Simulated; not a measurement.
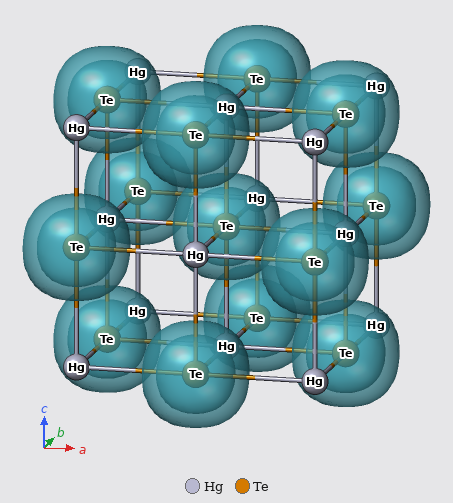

Figure 1: HgTe. Isosurface of the ELF at 0.55 (cyan), seen slightly off an axis. Only the valence region is drawn (cores and ρ < 0.01 e/Å³ removed). Sticks mark near contacts.

Space group Fm-3m; computed pressure about −8 GPa in this cell.

The calculation used an electronic-structure code, Kohn-Sham DFT of a periodic cell, LDA, built-in PAW.

What do the ELF domains correspond to?

Answer. At this value the surface marks out four regions wrapped around Te (the valence shell of each), counted in one cell of 8 atoms. Regions shared between cells count once. Profiles from the grid: Hg–Te (3.18 Å): the ELF peaks at about 0.60 in the valence shell of Te, 1.2 Å from its nucleus, and drops to about 0.25 between the two atoms.

The LDA band structure behind this (2 atoms in its input) took 4.6 s (wall time) on 2 threads of Arm Neoverse V1, with a peak memory of 0.38 GiB. The host was shared with other jobs. The program was a development build.
